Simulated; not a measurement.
Read the following structure.

```yaml
crystal:
  lattice:
    - [3.56126, 0.00000, 0.00000]
    - [-1.78063, 3.08414, 0.00000]
    - [0.00000, 0.00000, 17.78666]
  atoms:
    - { symbol: Te, position: [0.33333, 0.66667, 0.39942] }
    - { symbol: Te, position: [0.33333, 0.66667, 0.60058] }
    - { symbol: Mo, position: [0.00000, 0.00000, 0.50000] }
```

Q: Describe what this structure looks like.

A: Its composition is Te2Mo. Counting shared atoms by their share gives 2 Te, 1 Mo, or 3 atoms. The polyhedra are MoTe6 trigonal prisms; they share edges. Each Te atom is coordinated by three Mo in a trigonal pyramidal arrangement at 2.73 Å. The neighbours of Mo are six Te in a trigonal prismatic arrangement at 2.73 Å. The contacts within bonding distance build Te2Mo layers parallel to (001).

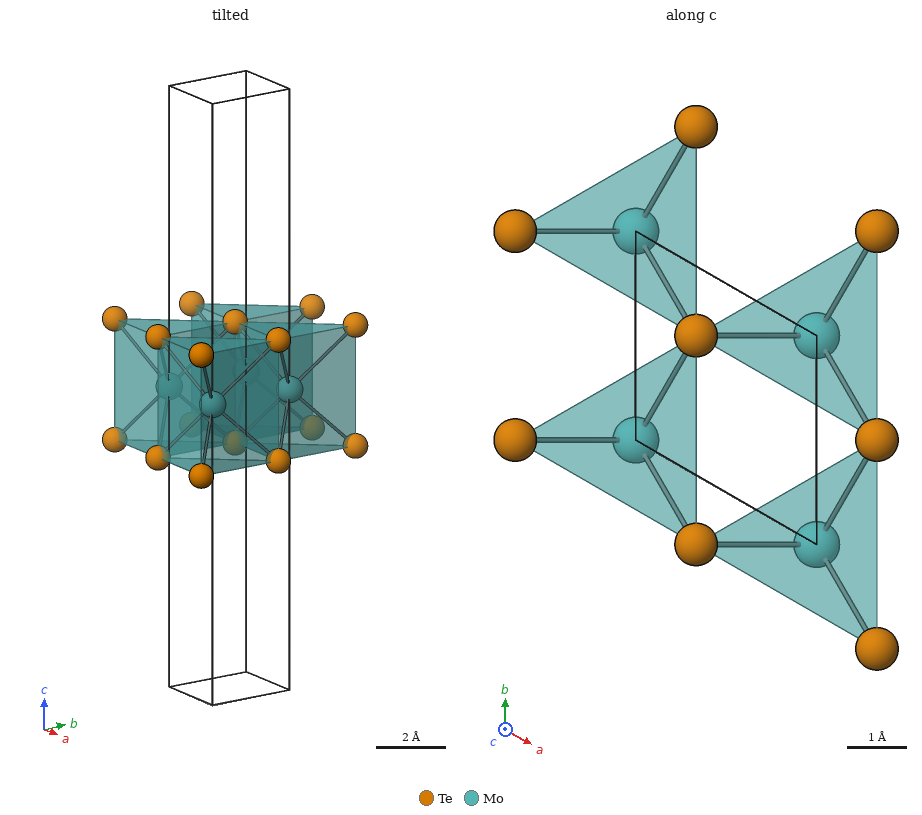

Crystal structure, polyhedral style, seen slightly off an axis and along the c axis. The simulation cell is drawn as a box. Some neighbours outside the box are added.

The cell started as a structure listed in the Materials Project. Later steps of the study changed the cell or its atoms. The atoms were relaxed in a fixed cell with DFT r2SCAN, scalar-relativistic, plane waves, PAW.

Run time: the r2SCAN relaxation behind this (3 atoms in its input) took 5.5 min of wall time on one thread of Intel Xeon at 2.5 GHz (Skylake/Cascade Lake), with a peak memory of 0.89 GiB. Command: `dft run input.yaml --threads 1 --pin off --max-ram 2560MiB --backend cpu --events-out ev --progress --plain --runs-dir out`. The host was shared, so the time is rough. The program was a development build.
